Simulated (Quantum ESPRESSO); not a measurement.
## Phonon calculation of GaSb (part 2 of 2)

GaSb (2 atoms in the cell); Kohn-Sham DFT of a periodic cell, rev-vdW-DF2, PseudoDojo 0.4.1 SR PBE standard, no spin polarisation (Quantum ESPRESSO 7.5); cutoff 1088.45 eV, 8×8×8 k-mesh, cold smearing of 0.2 eV. The structure derives from an entry of the Crystallography Open Database.

Geometry of the input (Å; fractional positions):
```
0.0000  3.0590  3.0590
3.0590  0.0000  3.0590
3.0590  3.0590  0.0000
Sb 0.7500  0.7500  0.7500
Ga 0.0000  0.0000  0.0000
```

The program's output, continued
```
     iteration #  4     ecut=    80.00 Ry     beta= 0.50
     Davidson diagonalization with overlap
     ethr =  1.02E-06,  avg # of iterations =  6.1

     total energy              =    -334.66857070 Ry
     estimated scf accuracy    <       0.00003046 Ry

     iteration #  5     ecut=    80.00 Ry     beta= 0.50
     Davidson diagonalization with overlap
     ethr =  1.09E-07,  avg # of iterations =  2.0

     total energy              =    -334.66857353 Ry
     estimated scf accuracy    <       0.00000129 Ry

     iteration #  6     ecut=    80.00 Ry     beta= 0.50
     Davidson diagonalization with overlap
     ethr =  4.62E-09,  avg # of iterations =  2.5

     total energy              =    -334.66857386 Ry
     estimated scf accuracy    <       0.00000007 Ry

     iteration #  7     ecut=    80.00 Ry     beta= 0.50
     Davidson diagonalization with overlap
     ethr =  2.34E-10,  avg # of iterations =  5.3

     total energy              =    -334.66857388 Ry
     estimated scf accuracy    <          2.9E-09 Ry

     iteration #  8     ecut=    80.00 Ry     beta= 0.50
     Davidson diagonalization with overlap
     ethr =  1.04E-11,  avg # of iterations =  2.0

     total energy              =    -334.66857388 Ry
     estimated scf accuracy    <          1.6E-09 Ry

     iteration #  9     ecut=    80.00 Ry     beta= 0.50
     Davidson diagonalization with overlap
     ethr =  5.57E-12,  avg # of iterations =  2.0

     End of self-consistent calculation

          k = 0.0000 0.0000 0.0000 (  4645 PWs)   bands (ev):

   -20.5592 -20.5592 -20.5592 -20.5401 -20.5401  -6.7706  -6.7706  -6.7706
    -6.7205  -6.7205  -3.3184   8.0448   8.2072   8.2072   8.2072  11.0015
    11.0015  11.0015  13.9823  17.0703  17.0703

          k = 0.0884 0.0884-0.0884 (  4684 PWs)   bands (ev):

   -20.5591 -20.5588 -20.5588 -20.5400 -20.5400  -6.7750  -6.7687  -6.7687
    -6.7208  -6.7208  -3.1590   6.1292   7.9562   7.9562   9.1369  11.3457
    11.3457  11.6142  14.8223  16.1869  16.1869

          k = 0.1768 0.1768-0.1768 (  4693 PWs)   bands (ev):

   -20.5589 -20.5578 -20.5578 -20.5397 -20.5397  -6.7856  -6.7643  -6.7643
    -6.7211  -6.7211  -2.7056   4.1315   7.5103   7.5103   8.9259  11.8641
    11.8641  13.3503  15.4207  15.9562  15.9562

          k = 0.2652 0.2652-0.2652 (  4678 PWs)   bands (ev):

   -20.5587 -20.5569 -20.5569 -20.5394 -20.5394  -6.7958  -6.7605  -6.7605
    -6.7208  -6.7208  -2.0783   2.5207   7.1776   7.1776   8.6311  12.0055
    12.0055  14.8028  15.6469  16.9229  16.9229

          k =-0.3536-0.3536 0.3536 (  4664 PWs)   bands (ev):

   -20.5586 -20.5565 -20.5565 -20.5392 -20.5392  -6.8000  -6.7592  -6.7592
    -6.7205  -6.7205  -1.7055   1.8127   7.0595   7.0595   8.5221  11.9847
    11.9847  14.6908  17.5186  18.2645  18.3328

          k = 0.1768 0.0000 0.0000 (  4673 PWs)   bands (ev):

   -20.5597 -20.5583 -20.5583 -20.5403 -20.5396  -6.7785  -6.7668  -6.7668
    -6.7219  -6.7200  -3.1052   6.0589   7.5340   7.5340   9.8221  10.6548
    11.9484  11.9484  15.0277  15.1650  17.2822

          k = 0.2652 0.0884-0.0884 (  4676 PWs)   bands (ev):

   -20.5597 -20.5575 -20.5573 -20.5404 -20.5392  -6.7873  -6.7631  -6.7624
    -6.7232  -6.7198  -2.7463   4.5586   6.9988   7.0620   9.9602  10.9290
    12.6492  12.8453  14.9840  16.2570  17.0050

          k = 0.3536 0.1768-0.1768 (  4677 PWs)   bands (ev):

   -20.5592 -20.5568 -20.5564 -20.5401 -20.5389  -6.7966  -6.7597  -6.7583
    -6.7234  -6.7198  -2.1579   2.9479   6.4162   6.7842   9.7639  11.5284
    12.8151  13.5022  16.1182  16.7583  17.6434

          k =-0.2652-0.4419 0.4419 (  4653 PWs)   bands (ev):

   -20.5586 -20.5566 -20.5560 -20.5396 -20.5389  -6.8019  -6.7578  -6.7568
    -6.7223  -6.7203  -1.6307   1.9188   6.0200   6.7727   9.5855  11.7518
    12.5915  14.8107  16.2976  17.9145  18.2991

          k =-0.1768-0.3536 0.3536 (  4662 PWs)   bands (ev):

   -20.5584 -20.5567 -20.5564 -20.5393 -20.5393  -6.8003  -6.7581  -6.7578
    -6.7215  -6.7211  -1.7667   2.1612   5.9038   7.0232   9.5921  11.9588
    12.3333  14.9382  16.2237  16.5227  17.9665

          k =-0.0884-0.2652 0.2652 (  4679 PWs)   bands (ev):

   -20.5588 -20.5573 -20.5570 -20.5399 -20.5393  -6.7924  -6.7620  -6.7601
    -6.7223  -6.7207  -2.3737   3.4542   6.1302   7.4668   9.7531  11.9794
    12.1073  13.4868  15.3468  16.2066  17.6475

          k = 0.0000-0.1768 0.1768 (  4683 PWs)   bands (ev):

   -20.5591 -20.5583 -20.5578 -20.5401 -20.5396  -6.7821  -6.7665  -6.7643
    -6.7218  -6.7205  -2.8999   5.0238   6.8352   7.9095   9.7375  11.4460
    11.5178  12.7348  15.3146  15.8102  16.1381

          k = 0.3536 0.0000 0.0000 (  4664 PWs)   bands (ev):

   -20.5607 -20.5562 -20.5562 -20.5409 -20.5385  -6.7961  -6.7576  -6.7576
    -6.7261  -6.7190  -2.4874   4.0774   6.5532   6.5532   9.4464  10.8800
    13.7210  13.7210  14.7122  17.2931  17.9198

          k = 0.4419 0.0884-0.0884 (  4669 PWs)   bands (ev):

   -20.5608 -20.5554 -20.5552 -20.5410 -20.5381  -6.8041  -6.7538  -6.7530
    -6.7277  -6.7187  -1.9763   2.9692   5.8691   6.2466   9.6541  10.8861
    13.6273  14.2692  16.5925  18.0870  18.4540

          k =-0.1768-0.5303 0.5303 (  4671 PWs)   bands (ev):

   -20.5598 -20.5554 -20.5548 -20.5406 -20.5382  -6.8079  -6.7531  -6.7512
    -6.7266  -6.7195  -1.4067   1.9984   5.1268   6.2283   9.7818  12.1127
    13.4010  14.0655  17.2828  18.4920  18.6841

          k =-0.0884-0.4419 0.4419 (  4659 PWs)   bands (ev):

   -20.5586 -20.5562 -20.5552 -20.5399 -20.5388  -6.8064  -6.7542  -6.7527
    -6.7240  -6.7212  -1.3146   1.8698   4.7652   6.5004   9.9349  12.8264
    13.5811  14.4664  15.3882  16.5431  18.7110

          k = 0.0000-0.3536 0.3536 (  4672 PWs)   bands (ev):

   -20.5582 -20.5569 -20.5562 -20.5395 -20.5393  -6.8005  -6.7571  -6.7564
    -6.7225  -6.7218  -1.8234   2.6292   5.0200   6.9882  10.1546  12.8218
    12.8912  13.2621  15.4162  16.8205  18.8800

          k = 0.5303-0.0000 0.0000 (  4672 PWs)   bands (ev):

   -20.5618 -20.5541 -20.5541 -20.5415 -20.5374  -6.8119  -6.7480  -6.7480
    -6.7312  -6.7180  -1.5641   2.3168   5.8805   5.8805   9.0804   9.9958
    15.6250  15.6250  16.4996  18.9889  19.3265

          k =-0.0884-0.6187 0.6187 (  4677 PWs)   bands (ev):

   -20.5615 -20.5539 -20.5537 -20.5414 -20.5373  -6.8150  -6.7471  -6.7460
    -6.7312  -6.7182  -1.0817   1.6479   5.2601   5.8016   9.3636  10.2940
    15.4164  15.8474  17.7411  18.9815  19.0233

          k = 0.0000-0.5303 0.5303 (  4660 PWs)   bands (ev):

   -20.5601 -20.5548 -20.5541 -20.5408 -20.5379  -6.8123  -6.7501  -6.7478
    -6.7280  -6.7198  -0.9533   1.5337   4.6125   6.0278   9.5947  12.0673
    14.7797  15.0292  15.7704  17.2452  20.0328

          k =-0.7071 0.0000 0.0000 (  4720 PWs)   bands (ev):

   -20.5623 -20.5533 -20.5533 -20.5418 -20.5370  -6.8181  -6.7440  -6.7440
    -6.7334  -6.7175  -0.8881   1.3564   5.6466   5.6466   9.0921   9.4540
    16.8638  16.8638  18.2124  18.9885  19.8708

          k = 0.3536 0.1768 0.0000 (  4687 PWs)   bands (ev):

   -20.5598 -20.5566 -20.5563 -20.5405 -20.5387  -6.7961  -6.7591  -6.7576
    -6.7247  -6.7196  -2.3106   3.5508   5.8833   6.9052  10.3757  11.0767
    12.7146  13.4677  15.6239  17.2822  17.6389

          k =-0.2652-0.4419 0.6187 (  4669 PWs)   bands (ev):

   -20.5590 -20.5565 -20.5554 -20.5402 -20.5386  -6.8031  -6.7562  -6.7542
    -6.7246  -6.7202  -1.7108   2.4027   5.2811   6.5052  10.4967  11.6384
    12.8631  14.0168  16.6709  17.0408  18.5004

          k =-0.1768-0.3536 0.5303 (  4638 PWs)   bands (ev):

   -20.5584 -20.5568 -20.5550 -20.5399 -20.5387  -6.8058  -6.7554  -6.7528
    -6.7237  -6.7209  -1.3562   1.8244   5.1155   6.3238  10.4527  11.6583
    13.5908  14.6271  15.4970  17.9869  18.4929

          k =-0.1768-0.5303 0.7071 (  4659 PWs)   bands (ev):

   -20.5606 -20.5551 -20.5542 -20.5410 -20.5378  -6.8098  -6.7511  -6.7493
    -6.7286  -6.7189  -1.4542   2.1774   5.3119   5.8371  10.1522  10.7941
    13.4776  15.5019  17.3179  17.8703  19.6229

          k =-0.0884-0.4419 0.6187 (  4659 PWs)   bands (ev):

   -20.5595 -20.5560 -20.5538 -20.5406 -20.5381  -6.8110  -6.7517  -6.7481
    -6.7269  -6.7203  -1.0338   1.6464   4.7732   5.6789  10.5168  12.1428
    13.1057  14.7348  16.4367  18.7620  19.2100

          k = 0.0000-0.3536 0.5303 (  4667 PWs)   bands (ev):

   -20.5584 -20.5569 -20.5542 -20.5402 -20.5385  -6.8083  -6.7537  -6.7500
    -6.7251  -6.7213  -1.1929   1.8410   4.6481   5.9835  10.7801  12.5503
    12.8474  14.4995  15.8485  17.0905  20.0271

          k =-0.7071 0.1768-0.0000 (  4668 PWs)   bands (ev):

   -20.5610 -20.5545 -20.5533 -20.5413 -20.5375  -6.8151  -6.7477  -6.7457
    -6.7302  -6.7189  -0.8670   1.4181   5.2186   5.3417  10.1077  10.4059
    15.1505  15.2195  18.1109  18.4587  19.6922

          k =-0.7071 0.3536 0.0000 (  4648 PWs)   bands (ev):

   -20.5586 -20.5569 -20.5532 -20.5406 -20.5381  -6.8118  -6.7517  -6.7469
    -6.7264  -6.7212  -0.8454   1.4853   4.8748   5.0933  11.8260  12.5376
    12.6070  13.0016  18.1457  18.4152  19.7235

     the Fermi energy is     8.1590 ev

!    total energy              =    -334.66857388 Ry
     estimated scf accuracy    <          7.7E-11 Ry
     smearing contrib. (-TS)   =       0.00018752 Ry
     internal energy E=F+TS    =    -334.66876140 Ry

     The total energy is F=E-TS. E is the sum of the following terms:
     one-electron contribution =    -165.05426964 Ry
     hartree contribution      =     100.74870740 Ry
     xc contribution           =     -87.06352340 Ry
     ewald contribution        =    -183.29967577 Ry

     convergence has been achieved in   9 iterations

     Forces acting on atoms (cartesian axes, Ry/au):

     atom    1 type  1   force =     0.00000000    0.00000000    0.00000000
     atom    2 type  2   force =    -0.00000000   -0.00000000    0.00000000

     Total force =     0.000000     Total SCF correction =     0.000000

     Computing stress (Cartesian axis) and pressure

          total   stress  (Ry/bohr**3)                   (kbar)     P=       11.34
   0.00007710  -0.00000000   0.00000000           11.34       -0.00        0.00
  -0.00000000   0.00007710  -0.00000000           -0.00       11.34       -0.00
   0.00000000  -0.00000000   0.00007710            0.00       -0.00       11.34

=------------------------------------------------------------------------------=
   JOB DONE.
=------------------------------------------------------------------------------=
```

File dynmat.out
```
This program is part of the open-source Quantum ESPRESSO suite
     for quantum simulation of materials; please cite
         "P. Giannozzi et al., J. Phys.:Condens. Matter 21 395502 (2009);
         "P. Giannozzi et al., J. Phys.:Condens. Matter 29 465901 (2017);
         "P. Giannozzi et al., J. Chem. Phys. 152 154105 (2020);
          URL
     in publications or presentations arising from this work. More details at

     Reading Dynamical Matrix from file dyn
     ...Force constants read
     ...epsilon and Z* not read (not found on file)
     Acoustic Sum Rule: || Z*(ASR) - Z*(orig)|| =    0.000000E+00
     Acoustic Sum Rule: ||dyn(ASR) - dyn(orig)||=    8.307073E-03
     A direction for q was not specified:TO-LO splitting will be absent

     Polarizability (A^3 units)
     multiply by 1.000000 for Clausius-Mossotti correction
         0.000000    0.000000    0.000000
         0.000000    0.000000    0.000000
         0.000000    0.000000    0.000000

     IR activities are in (D/A)^2/amu units

# mode   [cm-1]    [THz]      IR
    1     -0.00   -0.0000    0.0000
    2     -0.00   -0.0000    0.0000
    3      0.00    0.0000    0.0000
    4    214.55    6.4319    0.0000
    5    214.55    6.4319    0.0000
    6    214.55    6.4319    0.0000

=------------------------------------------------------------------------------=
   JOB DONE.
=------------------------------------------------------------------------------=
```

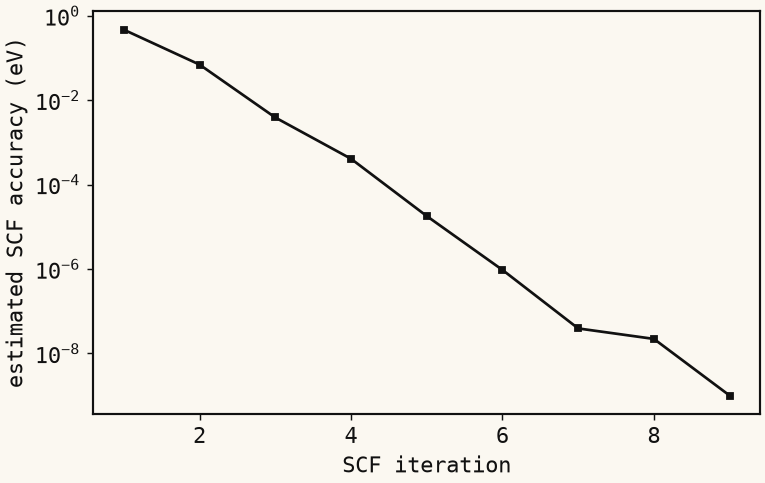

Fig. 1: Convergence of the self-consistent field: estimated SCF accuracy against the iteration. The field takes 9 iterations in all.

Results in brief

```tsv
quantity	value
outcome	converged
space group (tolerance 0.01 Å)	F-43m (216)
electrons treated	28
free energy	−4553.3979 eV
Fermi energy	8.159 eV
gap on the k-point mesh	none (metallic)
pressure	1.13 GPa
largest force (length of the vector)	under 0.001 eV/Å
wall time	13 min
peak memory	0.29 GiB
```

Remarks

Also noted for this run: potentials made for another functional. Points of doubt noted for this run: potentials made for another functional.

Hardware used: one thread of Intel Xeon 6975P-C (Granite Rapids). The host was shared with other jobs.
